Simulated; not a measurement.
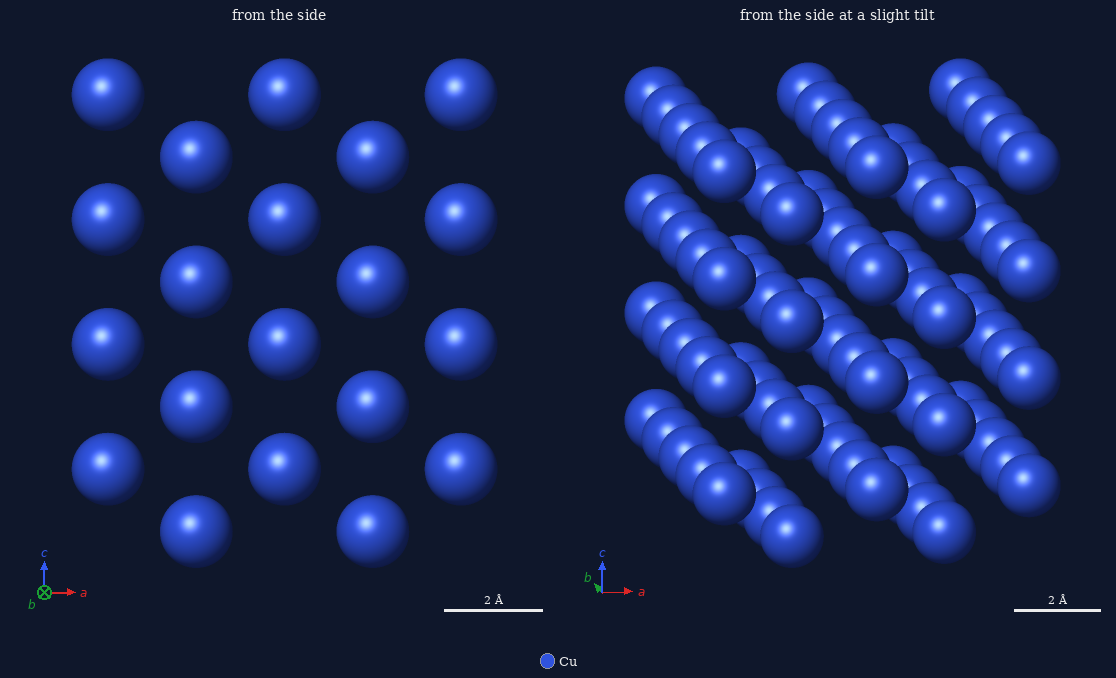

A spheres-only picture of a periodic slab, seen from the side and from the side at a slight tilt. The surface normal points up in side views; the vacuum is left out. 2×4 cells are drawn in the plane, with atoms at the edges repeated.

The cell holds 8 Cu.

> Estimate the thickness.

About 9 Å from the lowest to the highest atom.

> Write the layer sequence, upper face first.

Eight planes: Cu / Cu / Cu / Cu / Cu / Cu / Cu / Cu.

It derives from a structure as deposited in the Crystallography Open Database. The crystal was then opened or pressed together across a cut. It was run through an electronic-structure code as a DFT input.

Timing: the PBE single point behind this (8 atoms in its input) took 2.6 min of wall time on 2 threads of Intel Xeon at 2.5 GHz (Skylake/Cascade Lake), with a peak memory of 1.9 GiB. The host was shared, and the program was a development build.
